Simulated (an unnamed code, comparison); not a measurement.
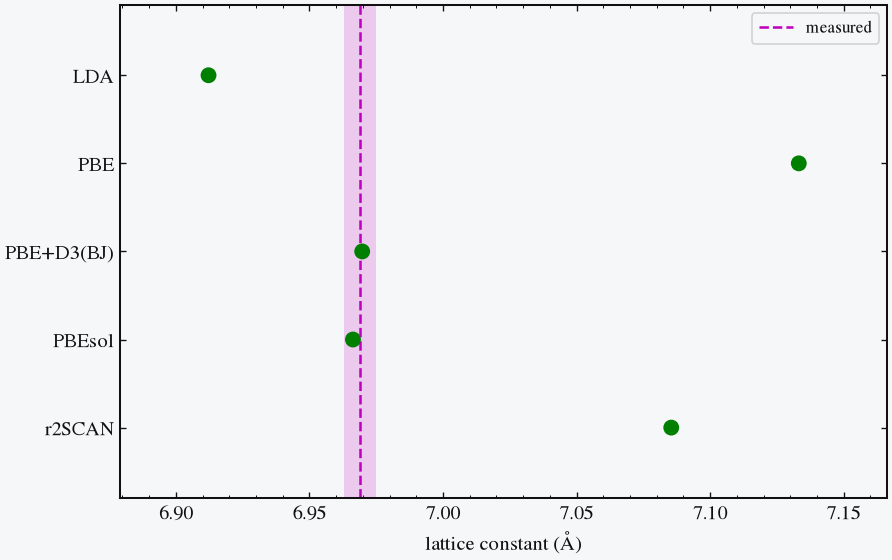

How it was computed, with the unnamed code: density functional and related methods for the ideal system with static nuclei, beside a published experiment.

Caption: Lattice constant c (P4_32_12, standard setting) by several levels of theory beside the measured value for Ge (simple tetragonal st12 (Ge-III)), space group P4_32_12 (No. 96). The band shows the stated uncertainty of the measurement.

The measurement: X-ray diffraction, Rietveld refinement; polycrystal recovered from high pressure.

Settings: LDA: 420 eV, k mesh 6×6×6, own relaxed cell; PBE: 420 eV, k mesh 6×6×6, own relaxed cell; PBE+D3(BJ): 420 eV, k mesh 6×6×6, own relaxed cell; PBEsol: 420 eV, k mesh 6×6×6, own relaxed cell; r2SCAN: 500 eV, k mesh 6×6×6, own relaxed cell.

The measured value is 6.969 ± 0.006 Å. Within the uncertainty of the measurement: PBE+D3(BJ); PBEsol. From nearest to farthest: PBE+D3(BJ) 6.970 (under 0.05 % off); PBEsol 6.966 (under 0.05 % off); LDA 6.912 (−0.8 %); r2SCAN 7.085 (+1.7 %); PBE 7.133 (+2.4 %) (values in Å). The measurement lies within the span of the levels: LDA falls short and PBE overshoots, the usual pattern of over- and underbinding.

Note: about the measurement: metastable phase recovered from high pressure, slightly textured polycrystal; about the measurement and the calculation: same lattice constant of the same st12 phase in the same tetragonal setting; measured on a recovered polycrystal, computed with static nuclei.

Wall-clock times with 12 atoms in the input, where recorded: PBE+D3(BJ) cell relaxation, 2.7 min on 4 threads; LDA cell relaxation, 2.7 min on 4 threads; PBEsol cell relaxation, 2.7 min on 4 threads; PBE cell relaxation, 2.8 min on 8 threads; r2SCAN cell relaxation, 4.4 min on 4 threads. They ran on Arm Neoverse V2 or Intel Xeon at 2.5 GHz (Skylake/Cascade Lake). Each time covers all that its run computed. The hosts were shared, and the unnamed code was a development build.
